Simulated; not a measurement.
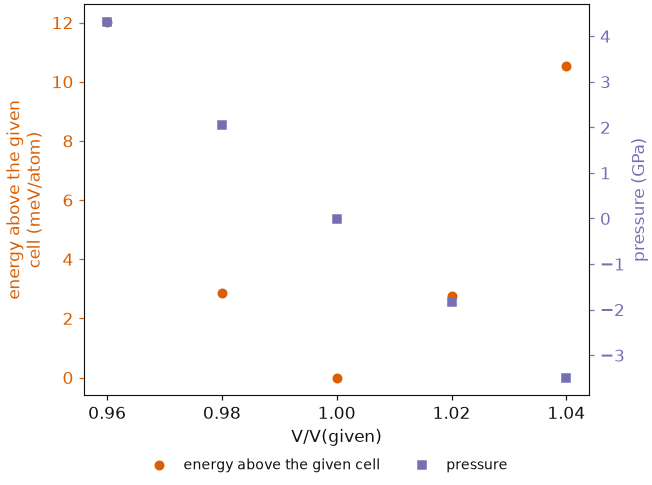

Figure. Energy above the given cell and pressure against V/V(given) for ThGe₂, space group Cmmm (No. 65).

V(given) is 23.25 Å³/atom.

The energy above the given cell is 12.02 meV/atom at V/V(given) 0.96 and 10.52 meV/atom at 1.04; the lowest computed point is at V/V(given) 1.00 (0.00 meV/atom), and no other minimum shows. The pressure falls from 4.31 GPa at V/V(given) 0.96 to −3.49 GPa at 1.04, and changes sign near 1.00. The bulk modulus is 96.7 GPa. The bulk modulus pressure slope is 4.53. The gap on the k mesh is 0 eV.

Method: plane-wave density functional theory, PAW datasets, Gaussian smearing 0.05 eV: equation of state, the given zero-pressure cell scaled in volume with shape and atoms relaxed (as far as symmetry leaves them free). Level: r2SCAN with rVV10, no spin polarisation. The state reached is without moments.

exact exchange fraction 0; fraction rule fixed; exchange screening 0 1/Å; wave cutoff 500 eV; k mesh 6×6×6.

Cell as given: a = 8.683 Å, b = 8.683 Å, c = 4.120 Å, α = 90.00°, β = 90.00°, γ = 153.31°; 6 atoms.

Limits of the calculation: no spin-orbit coupling, which matters for these elements.

Run times: 5 of the runs behind this (inputs of 6 atoms) took 57 to 63 s of wall time each (median 62 s), on 8 threads of Arm Neoverse N1. Launch command: `dft run input.yaml --threads 8 --pin off --max-ram 12288MiB --backend cpu --events-out ev --progress --plain --runs-dir out`. The hosts were shared, and the program was a development build.
